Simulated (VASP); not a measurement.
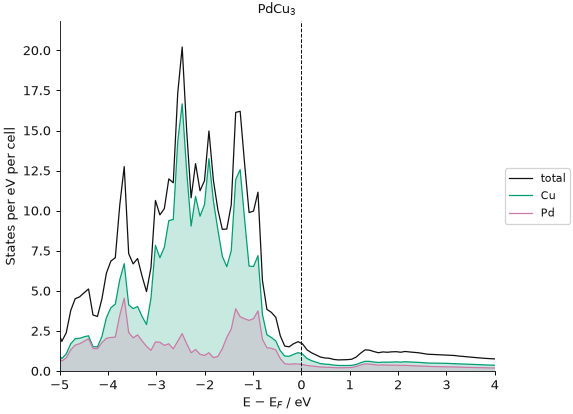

Density of states. Energies are counted from the Fermi level. The partial curves are projected inside the PAW spheres; the rest of the total lies in parts that aren't drawn and between the spheres.

System: PdCu₃, space group Pm-3m (No. 221), 4 atoms in the cell; cubic a = 3.722 Å.

Method: PBE, VASP PAW PBE potentials, release 64 (Cu, Pd), no spin polarisation, no spin-orbit coupling, 9×9×9 k mesh in the self-consistent step, 520 eV cutoff, Fermi-Dirac smearing of 0.05 eV (VASP 6.6.1).

**Metal or insulator, and how many states lie at the Fermi level?**

It is a metal. The density of states at the Fermi level is about 1.5 per eV and cell (mean within 0.25 eV), or 0.38 per atom.

**What carries the states at the Fermi level?**

By projected weight, the states within 0.3 eV of the Fermi level are Cu (70 %) and Pd (30 %).

The density of states was taken on a 14×14×14 mesh with the tetrahedron method.

Timing: the VASP run behind this (4 atoms in its input) needed 75 s of wall time on one MPI rank of Intel Xeon 6975P-C (Granite Rapids). Launch command: `mpirun -np 1 vasp_std > vasp.out`. The host was shared, so the time is rough.
